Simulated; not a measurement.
A structure file:

Space group P-3m1 (No. 164). a = 3.141 Å, b = 3.141 Å, c = 6.125 Å, α = 90.00°, β = 90.00°, γ = 120.00°
| atom | site | symmetry | x | y | z |
| --- | --- | --- | --- | --- | --- |
| Mo | 1a | -3m. | 0.0000 | 0.0000 | 0.0000 |
| S | 2d | 3m. | 0.3333 | 0.6667 | 0.7411 |

Question: What crystal do these data define?

Answer: The formula is MoS2. It is primitive hexagonal, space group P-3m1 (No. 164). This arrangement goes by the name cadmium iodide (CdI₂, 1T) type. In the cell are 1 Mo, 2 S, which makes 1 formula unit. Mo is linked to six S in a distorted octahedral arrangement at 2.41 Å. S is coordinated by three Mo in a trigonal pyramidal arrangement at 2.41 Å. Some metal-metal contacts may not be counted. The contacts within bonding distance build MoS2 layers parallel to (001).

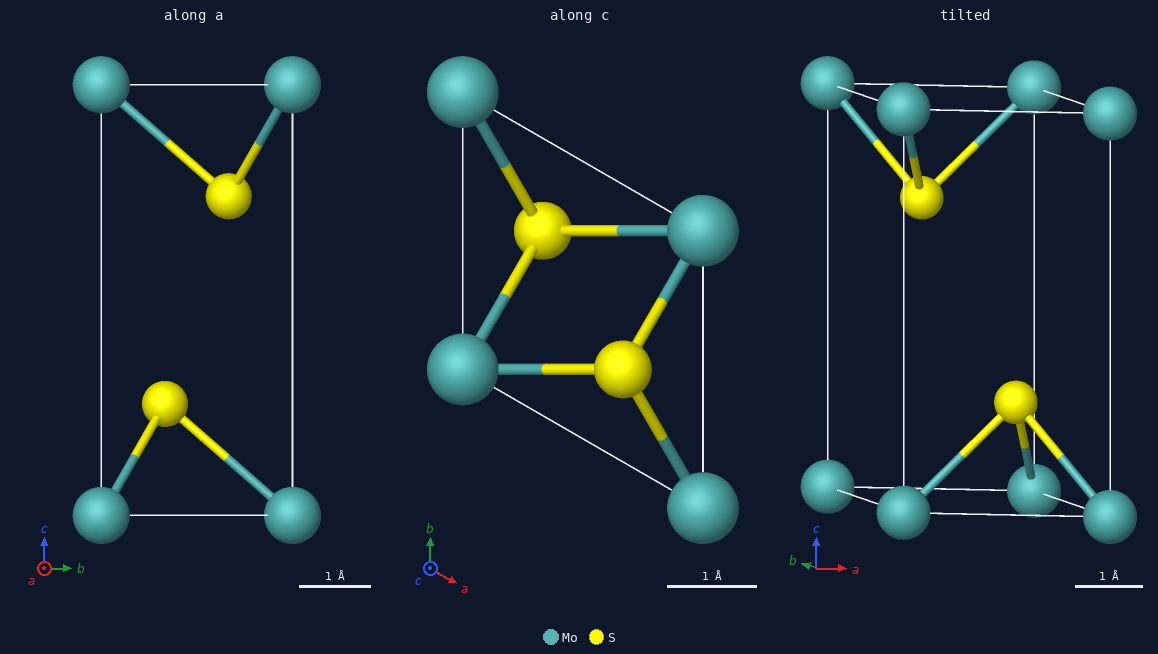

Crystal structure, ball-and-stick style, seen along the a axis, along the c axis and slightly off an axis. The outline marks the conventional unit cell. Colours: molybdenum teal, sulfur yellow.

Starting structure: a structure listed in the Materials Project. A relaxation with the program, DFT PBEsol, scalar-relativistic, plane waves, PAW gave the geometry drawn.

Cost: a run of the PBEsol cell relaxation behind this (3 atoms in its input) took 33 s of wall time on one thread of Arm Neoverse V1, with a peak memory of 0.49 GiB. Command: `dft run input.yaml --threads 1 --pin off --max-ram 2560MiB --backend cpu --events-out ev --progress --plain --runs-dir out`. The host was shared with other jobs. The program was a development build.
